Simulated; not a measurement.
# Ag2S: a trial structure relaxed, part 3 of 4

Where does Ag2S go from the start given, structure reported for this formula (P2_12_12_1, No. 19)?

DFT PBE, scalar-relativistic, plane waves, PAW. Earlier steps stand in the parts before.

## (4) Relaxing cell and atoms

input.yaml

```yaml
crystal:
  lattice:
    - [4.441333037, 0.0, 0.0]
    - [0.0, 6.9344762874, 0.0]
    - [0.0, 0.0, 7.2732173517]
  atoms:
    - { symbol: Ag, position: [0.50684945, 0.7268856582, 0.3618750905] }
    - { symbol: Ag, position: [0.99315055, 0.2731143418, 0.8618750905] }
    - { symbol: Ag, position: [0.49315055, 0.2268856582, 0.1381249095] }
    - { symbol: Ag, position: [0.00684945, 0.7731143418, 0.6381249095] }
    - { symbol: Ag, position: [0.3428840186, 0.6137380503, 0.9539819733] }
    - { symbol: Ag, position: [0.1571159814, 0.3862619497, 0.4539819733] }
    - { symbol: Ag, position: [0.6571159814, 0.1137380503, 0.5460180267] }
    - { symbol: Ag, position: [0.8428840186, 0.8862619497, 0.0460180267] }
    - { symbol: S, position: [0.6233083848, 0.4956226844, 0.6564725257] }
    - { symbol: S, position: [0.8766916152, 0.5043773156, 0.1564725257] }
    - { symbol: S, position: [0.3766916152, 0.9956226844, 0.8435274743] }
    - { symbol: S, position: [0.1233083848, 0.0043773156, 0.3435274743] }
basis:
  ecutwfc: 420
kpoints:
  mp_grid: { grid: [8, 6, 6] }
hamiltonian:
  xc: pbe
scf:
  occupations: { method: gaussian, width: 0.01 }
output:
  forces: true
  stress: true
  eigenvalues: true
  write_density: true
  write_potential: true
  elf: true
  volumetric_format: npy
relax:
  adjacent_minimum: "off"
  f_tol: 0.01
  max_steps: 80
  cell: { stress_tol: 0.05 }
```

Command:

```sh
$ dft run input.yaml --threads 4 --pin off --max-ram 10240MiB --backend cpu --events-out ev --progress --plain --runs-dir out
```

The log of the run:

```text
Warning: RAYON_NUM_THREADS=4 ignored (pool sized by the plan → 4); use --threads N
Engine: dft, x86_64-unknown-linux-gnu
Pseudopotentials: kind: paw
Pseudopotential: Ag, paw, valence charge 19, recommended cutoff 420 eV (normal), Ag.paw
Pseudopotential: S, paw, valence charge 6, recommended cutoff 420 eV (normal), S.paw
Functional definition: PBE
  parameter kappa = 0.804
  parameter beta = 0.06672455060314922
  exchange = pbe_x(kappa = kappa, mu = beta*pi^2/3)
  correlation = pbe_c(beta = beta)
Crystal: 12 atoms, lattice volume = 224.003 Å³
Basis set: ecut = 420 eV, 4369 PW (Γ), exchange–correlation on 60×96×100 points (8 copies of the dense FFT grid, shifted against one another)
Bands: 106, of which v1, the nominal top of the filled ones, is band 88 counted from 1 (87 counted from 0)
Symmetry: 4 space group operations
Space group: P212121 (ITA 19), of the structure as read, at distance tolerance 6.1e-5 Å
k-points: 80 of 288 (time reversal used)
Non-local potential: Ag, projectors of the file, l = 0: 3, l = 1: 2, l = 2: 2, l = 3: 1
Non-local potential: S, projectors of the file, l = 0: 2, l = 1: 2, l = 2: 2
PAW form: soft (Blöchl's): semilocal exchange-correlation on the pseudo side does not see the compensation charge
PAW one-centre angular grid: Ag, 590 points (default); XC on 64 Gauss nodes
PAW one-centre angular grid: S, 110 points (default); XC on 64 Gauss nodes
Initial density: superposition of atomic densities (neutral atoms: chi_scale 0, normalization atom), corrected by the library's trained network
Initial wavefunctions: pseudopotential atomic-orbital guess
Functional: x = pbe(κ = 0.804, μ = 0.2195149727645171), c = pbe(β = 0.06672455060314922)
SCF iter   1: F=—  HF=-64332.815724 eV  |F-HF|=—  |Δ(HF+E_count)|=         —  Δρ=1.77e-3  dr2=4.85e-3  ethr=1.77e-3  ⟨swp⟩=5.5  Hψ=28301  notcnv=0  defer=26
preconditioner: auto → Resta (q_TF=auto, 2.621 Å⁻¹)  ε∞=9.2  [insulator: Δε(μ)=0.012 eV  Ē_g=9.191 eV  σ=0.010 eV  W_gap=0.62  n_scr=68 (ndim 8)  ℏωp=26.3 eV  f_vac=0.000  D(μ)=1.12/eV (n_scr^D=4)  ε∞_Penn≈9.2]
SCF iter   2: F=—  HF=-64332.820117 eV  |F-HF|=—  |Δ(HF+E_count)|=   4.39e-3  Δρ=9.74e-4  dr2=1.31e-3  ethr=2.75e-6  ⟨swp⟩=2.0  Hψ=14738  notcnv=0  defer=942
SCF iter   3: F=—  HF=-64332.820586 eV  |F-HF|=—  |Δ(HF+E_count)|=   4.69e-4  Δρ=2.30e-4  dr2=1.00e-4  ethr=7.43e-7  ⟨swp⟩=2.0  Hψ=12516  notcnv=0  defer=942
SCF iter   4: F=—  HF=-64332.820598 eV  |F-HF|=—  |Δ(HF+E_count)|=   1.21e-5  Δρ=7.78e-5  dr2=1.27e-5  ethr=5.69e-8  ⟨swp⟩=2.0  Hψ=11846  notcnv=0  defer=942
SCF iter   5: F=—  HF=-64332.820529 eV  |F-HF|=—  |Δ(HF+E_count)|=   6.93e-5  Δρ=2.16e-5  dr2=1.07e-6  ethr=7.19e-9  ⟨swp⟩=2.0  Hψ=11707  notcnv=0  defer=942
SCF iter   6: F=—  HF=-64332.820529 eV  |F-HF|=—  |Δ(HF+E_count)|=   3.18e-7  Δρ=6.83e-6  dr2=1.09e-7  ethr=6.09e-10  ⟨swp⟩=2.0  Hψ=11698  notcnv=0  defer=942
SCF iter   7: F=-64332.820529 eV  HF=-64332.820529 eV  |F-HF|=2.63e-8  |Δ(HF+E_count)|=   3.15e-8  Δρ=4.26e-6  dr2=3.69e-8  ethr=5.68e-11  ⟨swp⟩=11.6  Hψ=54535  notcnv=0
SCF 1 converged in 7 iterations: F = -64332.820529 eV  dr2 = 3.69e-8
relax step   1: F+E_penalty+E_count = -64332.82052943 eV  Δ(F+E_penalty+E_count) = +0.000e0 eV  max|allowed force component| = 2.067e-2 eV/Å  Δτ_max = 0.0000 Å  P = -0.044 GPa  Ω = 224.003 Å³  (7 SCF iters, dr2 threshold 1.00e-7 eV, accepted)
[... 12 lines left out ...]
relax step   2: F+E_penalty+E_count = -64332.82227281 eV  Δ(F+E_penalty+E_count) = -1.743e-3 eV  max|allowed force component| = 1.483e-2 eV/Å  Δτ_max = 0.0074 Å  P = +0.037 GPa  Ω = 223.755 Å³  energy of the carried Pulay correction = +7.754e-5 eV  (5 SCF iters, dr2 threshold 1.17e-7 eV, accepted)
[... 11 lines left out ...]
relax step   3: F+E_penalty+E_count = -64332.82358951 eV  Δ(F+E_penalty+E_count) = -1.317e-3 eV  max|allowed force component| = 1.094e-2 eV/Å  Δτ_max = 0.0113 Å  P = -0.041 GPa  Ω = 223.994 Å³  energy of the carried Pulay correction = +2.736e-6 eV  (6 SCF iters, dr2 threshold 2.81e-8 eV, accepted)
[... 12 lines left out ...]
relax step   4: F+E_penalty+E_count = -64332.82360484 eV  Δ(F+E_penalty+E_count) = -1.533e-5 eV  max|allowed force component| = 1.091e-2 eV/Å  Δτ_max = 0.0159 Å  P = +0.285 GPa  Ω = 223.062 Å³  energy of the carried Pulay correction = +2.946e-4 eV  (7 SCF iters, dr2 threshold 1.36e-8 eV, rejected (line search))
[... 12 lines left out ...]
relax step   5: F+E_penalty+E_count = -64332.82431467 eV  Δ(F+E_penalty+E_count) = -7.252e-4 eV  max|allowed force component| = 2.914e-3 eV/Å  Δτ_max = 0.0131 Å  P = -0.010 GPa  Ω = 223.862 Å³  energy of the carried Pulay correction = +4.406e-5 eV  (8 SCF iters, accepted)
[... 9 lines left out ...]
relax step   6: F+E_penalty+E_count = -64332.82423293 eV  Δ(F+E_penalty+E_count) = +8.174e-5 eV  max|allowed force component| = 2.906e-3 eV/Å  Δτ_max = 0.0000 Å  P = -0.010 GPa  Ω = 223.862 Å³  stress off target by 2.21e-2 GPa  SCF on the basis re-selected at this cell (its energy is not comparable with the rows above)  (5 SCF iters)
basis re-selected at this cell: Δ(F+E_penalty+E_count) = +8.174e-5 eV, ΔP = -0.000 GPa vs the last step (what re-selecting the basis moved, of the pressure what is left beyond the Pulay correction that the steps carried, after the strain that the cell walked since its last selection, with what the two solves' SCF thresholds leave and, on support functions, any second-order correction that the steps lacked; it is no measure of the basis error at this ecutwfc). This SCF's stress stands 2.21e-2 GPa from its target on what of the cell is left free (relax.cell.stress_tol is 5.00e-2 GPa) and its largest allowed force component is 2.91e-3 eV/Å (relax.f_tol is 1.00e-2 eV/Å): within both
SCF converged after 5 iterations
Free energy (F): -64332.824233 eV
Harris-Foulkes:  -64332.824233 eV  (|F-HF|=2.91e-11)
Internal energy: -64332.824141 eV  (E = F + TS)
E sigma→0 (E₀):  -64332.824187 eV
Entropy (-TS):   -0.000092 eV (-0.008 meV/atom)
Fermi energy:    12.326994 eV
--- Per-component energies (eV) ---
  E_band       = -2385.737036
  E_kinetic    = 4641.219756
  E_local      = -22146.806617  (includes V_loc(G=0)·N_el)
  E_nonlocal   = 767.768285
  E_hartree    = 9948.741966
  E_xc         = -1859.409626
  E_vxc        = -2218.304540  (∫ρ·V_xc dr)
  E_paw        = -33627.521960  (= ΣΔE_a)
  E_vpaw       = -3327.099948  (= ΣTr[D̂ρ^β])
  E_aug_tail   = 0.002516  (compensation charges beyond the density's cutoff)
  E_ewald      = -22056.818461
  E_smearing   = -0.000092  (= −TS)
  E_closure    = -0.000000  (closes the sum)
  Σ components = -64332.824233   (vs F -64332.824233, Δ=0.00e0)
--- Forces (eV/Å), atoms counted from 1 ---
  atom   1  Ag     0.00105468    -0.00023861    -0.00150035
  atom   2  Ag    -0.00105468     0.00023861    -0.00150035
  atom   3  Ag    -0.00105468    -0.00023861     0.00150035
  atom   4  Ag     0.00105468     0.00023861     0.00150035
  atom   5  Ag     0.00045997     0.00018144    -0.00112029
  atom   6  Ag    -0.00045997    -0.00018144    -0.00112029
  atom   7  Ag    -0.00045997     0.00018144     0.00112029
  atom   8  Ag     0.00045997    -0.00018144     0.00112029
  atom   9  S      0.00166073    -0.00290565    -0.00016104
  atom  10  S     -0.00166073     0.00290565    -0.00016104
  atom  11  S     -0.00166073    -0.00290565     0.00016104
  atom  12  S      0.00166073     0.00290565     0.00016104
  max |Σ_I F_I| component: 6.11e-17 eV/Å
--- Stress (GPa, compression-positive) ---
       -0.022077      -0.000000       0.000000
       -0.000000       0.006451       0.000000
        0.000000       0.000000      -0.013946
  P = ⅓ Tr σ = -0.0099 GPa (-0.099 kbar)
--- Band table (eV; the first three rows and the last of 80) ---
  k-point 0: bands = ["-78.9043", "-78.9028", "-78.8997", "-78.8993", "-78.8971", "-78.8956", "-78.8944", "-78.8942", "-42.4458", "-42.4410", "-42.4408", "-42.4390", "-42.4199", "-42.4142", "-42.4131", "-42.4090", "-42.4028", "-42.4025", "-42.4019", "-42.3989", "-42.3966", "-42.3951", "-42.3855", "-42.3850", "-42.3849", "-42.3812", "-42.3781", "-42.3772", "-42.3769", "-42.3733", "-42.3702", "-42.3672", "-0.7948", "-0.2224", "-0.2062", "-0.0252", "6.4584", "6.6466", "6.6512", "6.8173", "6.9278", "7.2160", "7.2198", "7.4529", "7.5135", "7.5348", "7.5827", "7.7195", "7.7604", "7.8166", "7.9621", "7.9996", "8.0440", "8.1362", "8.1691", "8.4059", "8.4483", "8.4714", "8.5047", "8.5292", "8.5891", "8.5898", "8.7164", "8.7943", "8.8668", "8.8687", "8.9499", "8.9829", "9.0422", "9.0917", "9.2714", "9.3583", "9.3788", "9.4176", "9.4696", "9.4778", "9.5747", "9.8155", "9.9309", "10.1845", "10.4067", "10.8906", "11.1272", "11.3065", "11.3943", "11.5979", "11.8281", "12.3218", "12.3788", "13.4951", "14.4510", "15.0026", "15.1286", "16.6668", "16.7914", "16.8472", "17.0813", "18.1048", "18.1939", "18.6006", "18.9367", "19.2620", "19.8025", "20.0131", "20.2180", "20.2457"]
[... 3 lines left out ...]
--- Relaxed structure (5 steps of the walk, 4 accepted, 1 SCFs on fresh bases) ---
  F+E_penalty+E_count = -64332.82423293 eV   max|allowed force component| = 2.906e-3 eV/Å   (the final SCF, on the basis selected at the relaxed cell)
  cell:  # Å, volume = 223.8619 Å³
    - [4.394085280602364, -5.337365242554234e-19, 6.665696163978536e-19]
    - [-8.333496363219312e-19, 6.9494885798464345, -3.082947359432302e-33]
    - [1.0915879668811441e-18, -3.233545735781574e-33, 7.330926938309968]
  atoms:
    - { symbol: Ag, position: [0.5093143646905633, 0.7265543109524742, 0.3582576415529479] }
    - { symbol: Ag, position: [0.9906856353094365, 0.2734456890475258, 0.8582576415529478] }
    - { symbol: Ag, position: [0.4906856353094369, 0.22655431095247425, 0.14174235844705205] }
    - { symbol: Ag, position: [0.009314364690563234, 0.7734456890475259, 0.6417423584470521] }
    - { symbol: Ag, position: [0.34635310526268537, 0.6119264137239842, 0.9557000880059111] }
    - { symbol: Ag, position: [0.15364689473731472, 0.38807358627601574, 0.45570008800591105] }
    - { symbol: Ag, position: [0.6536468947373149, 0.11192641372398429, 0.5442999119940889] }
    - { symbol: Ag, position: [0.8463531052626853, 0.8880735862760157, 0.044299911994088906] }
    - { symbol: S, position: [0.6228612017063937, 0.49655216794521495, 0.656847347176755] }
    - { symbol: S, position: [0.8771387982936064, 0.503447832054785, 0.15684734717675494] }
    - { symbol: S, position: [0.3771387982936063, 0.9965521679452151, 0.8431526528232449] }
    - { symbol: S, position: [0.12286120170639374, 0.0034478320547850732, 0.34315265282324503] }
```

Run time: 6.6 min. Hardware: 4 threads of Intel Xeon Platinum 8259CL at 2.50GHz (Skylake/Cascade Lake), shared host; peak memory 1.7 GiB.

Relaxation path:

```
step  E - E(step 1) (eV/cell)  largest force component (eV/Å)  pressure (GPa)  volume (Å³)
   1                   0.0000                          0.0207           -0.04       224.00
   2                  -0.0017                          0.0148            0.04       223.75
   3                  -0.0031                          0.0109           -0.04       223.99
   4                  -0.0031                          0.0109            0.29       223.06
   5                  -0.0038                          0.0029           -0.01       223.86
   6                  -0.0037                          0.0029           -0.01       223.86
```

Step 1 is the start. Step 6 repeats the geometry before it on a plane-wave basis chosen anew for that cell, so its energy need not be comparable with the rows above. Step 4 was tried and not accepted.

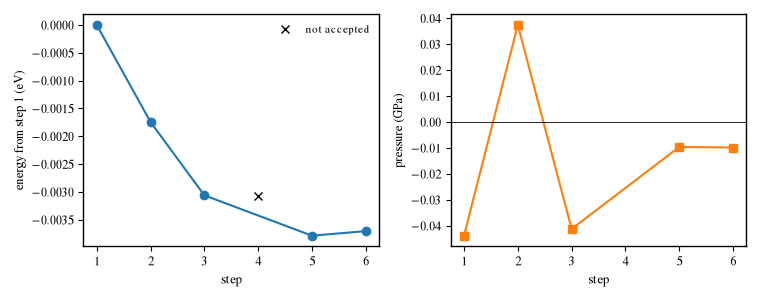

Energy and pressure along the relaxation.

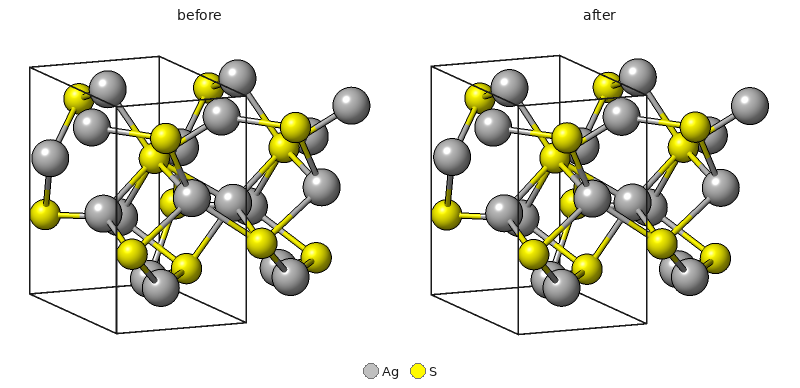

The structure before (left) and after (right) the relaxation, drawn at the same scale. The change is too small to see at this scale.

|  | before | after | change |
| --- | --- | --- | --- |
| a (Å) | 4.441 | 4.394 | -1.1 % |
| b (Å) | 6.934 | 6.949 | +0.2 % |
| c (Å) | 7.273 | 7.331 | +0.8 % |
| volume (Å³/atom) | 18.67 | 18.66 | -0.1 % |
| shortest distance (Å) | 2.573 | 2.569 | -0.2 % |
| space group (0.01 Å) | P2_12_12_1 | P2_12_12_1 | same |

The run keeps the 4 symmetry operations of the start, so it could not have lowered the symmetry.

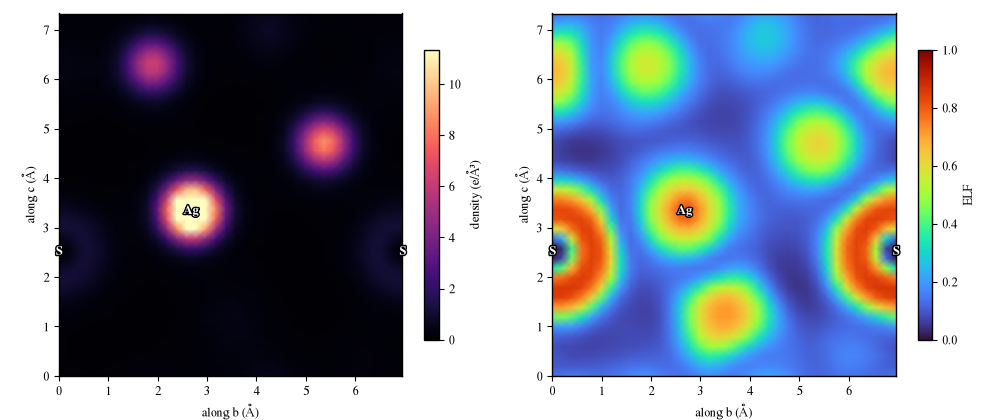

Density (left) and ELF (right) in a lattice plane of the grid's cell (edges 6.95 and 7.33 Å, at 0.123 of the third edge), which holds Ag and S. Only atoms in the plane are labelled; the density scale stops at 11.34 e/Å³. Both are smooth fields of the valence electrons: close to the nuclei they are not physical.

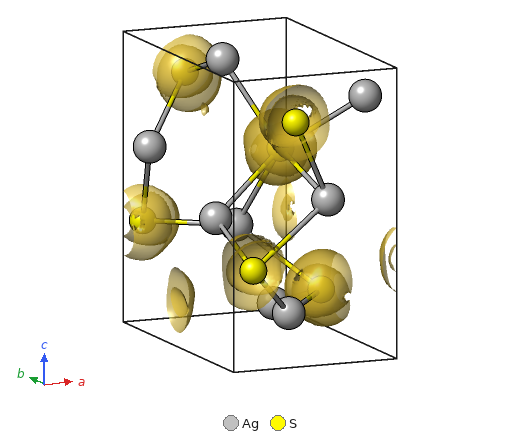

Surface of ELF = 0.82, drawn in one cell.

Maxima of ELF outside the ion cores: 0.88 in the shell around S, 0.8 Å from S.

(Part 3 of 4 ends here.)
